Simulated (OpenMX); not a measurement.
# A series of single points on TiO2

System: TiO2 (3 atoms in the cell).
Method: Kohn-Sham DFT of a periodic cell, PBE, OpenMX 2013 PBE set, no spin polarisation (OpenMX 3.8.5).

The 7 runs differ only in the geometry, by an even scaling of the cell at fixed fractional positions. The structure derives from a Materials Project entry.

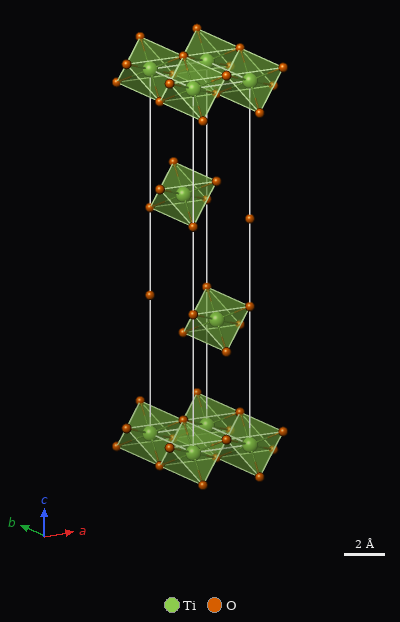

Figure 1. The structure of run 4 (polyhedral view of the cell 3 times as large as that of the calculation, set on its symmetry axes, seen at an oblique angle; polyhedra are completed across the faces of the cell).

## Input of run 4
```
System.CurrrentDirectory             ./
System.Name                          TiO2
DATA.PATH                            ./DFT_DATA13
level.of.stdout                      1
level.of.fileout                     1
Species.Number                       2
<Definition.of.Atomic.Species
  Ti  Ti7.0-s3p2d2           Ti_PBE13
  O   O6.0-s2p2d1            O_PBE13
Definition.of.Atomic.Species>

Atoms.Number                         3
Atoms.SpeciesAndCoordinates.Unit     FRAC
<Atoms.SpeciesAndCoordinates
    1  Ti    0.0000000000    0.0000000000    0.0000000000   6.000  6.000
    2  O     0.3795330000    0.3795330000    0.3795330000   3.000  3.000
    3  O     0.6204670000    0.6204670000    0.6204670000   3.000  3.000
Atoms.SpeciesAndCoordinates>

Atoms.UnitVectors.Unit               Ang
<Atoms.UnitVectors
     1.4973312015    0.8644845722    6.9815443949
    -1.4973312015    0.8644845722    6.9815443949
     0.0000000000   -1.7289691445    6.9815443949
Atoms.UnitVectors>

scf.XcType                           GGA-PBE
scf.SpinPolarization                 off
scf.ElectronicTemperature            580.226
scf.energycutoff                     400.0
scf.maxIter                          100
scf.EigenvalueSolver                 band
scf.Kgrid                            11 11 11
scf.Mixing.Type                      rmm-diisk
scf.Init.Mixing.Weight               0.05
scf.Min.Mixing.Weight                0.001
scf.Max.Mixing.Weight                0.3
scf.Mixing.History                   25
scf.Mixing.StartPulay                8
scf.criterion                        1.0e-8
scf.stress.tensor                    on
MD.Type                              nomd
```

Command:
```bash
openmx TiO2.dat -nt 1 > TiO2.std
```

Lattice vectors (Å) and fractional positions of run 4:
```
   1.497331    0.864485    6.981544
  -1.497331    0.864485    6.981544
   0.000000   -1.728969    6.981544
Ti  0.000000  0.000000  0.000000
O   0.379533  0.379533  0.379533
O   0.620467  0.620467  0.620467
```

Run 3 has the same physical settings and fractional positions; its lattice vectors (Å) are:
```
   1.487282    0.858682    6.934687
  -1.487282    0.858682    6.934687
   0.000000   -1.717365    6.934687
```

## Results, with one run withheld

| run | volume per atom (Å³) | free energy per atom, from the lowest run given (meV) | gap on the mesh (eV) |
| --- | --- | --- | --- |
| 1 | 16.990 | 37.15 | 2.34 |
| 2 | 17.351 | 18.64 | 2.23 |
| 3 | 17.713 | ? | ? |
| 4 | 18.074 | 0.73 | 2.02 |
| 5 | 18.436 | 0.00 | 1.92 |
| 6 | 18.797 | 4.10 | 1.82 |
| 7 | 19.159 | 12.38 | 1.72 |

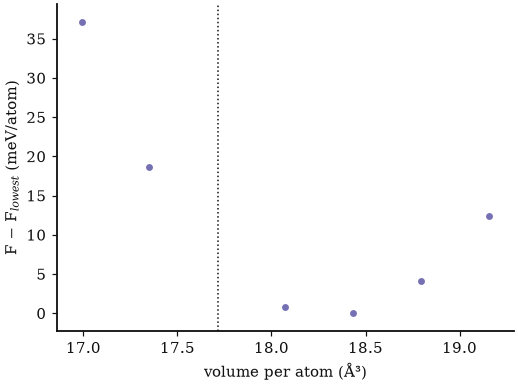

Figure 2. Free energy per atom of the runs given; the dotted line marks run 3.

Fit the runs given and predict run 3.

A cubic polynomial in V^(−2/3) (the Birch–Murnaghan form), fitted to the 6 runs given, misses them by at most 0.03 meV per atom. With x = V^(−2/3) − 0.14502 Å⁻², it reads F = 0.44251 + 1430.2 x + 6.9113e+05 x² + 1.4344e+06 x³ (meV per atom). At run 3 it gives 6.71 meV per atom, and the run itself gives 6.75. The fit has its minimum at 18.304 Å³ per atom, where V d²F/dV² gives 111 GPa. Cell shape and fractional positions are held, so this is the stiffness under even scaling; the relaxed bulk modulus wasn't computed and can be far lower in a crystal of layers, chains or molecules like this one. The gap on the mesh goes, without turning, from 2.34 eV in run 1 to 1.72 eV in run 7; run 3 has 2.13 eV. These are gaps of this functional on this mesh, which can miss the band edges; they aren't the measured gap.

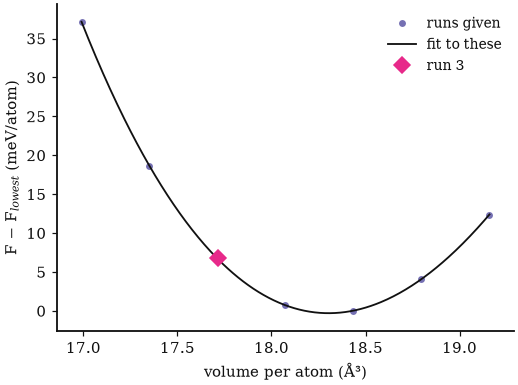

Figure 3. The fit and the withheld run.

## Some lines of the output (run 3)
```
[...]
  Cell_Volume =    358.591886594440 (Bohr^3)
        Total energy (Hartree) at MD = 1
   kloop=0
   kloop=1
   kloop=665
```

Notes: With a small basis of atomic orbitals these values can differ much from converged plane-wave results.

Timing: 7 timed runs behind this (PBE single point; inputs of 3 atoms) took 77 to 82 s of wall time each (median 79 s), on one thread of Arm Neoverse V2. The hosts were shared with other jobs.
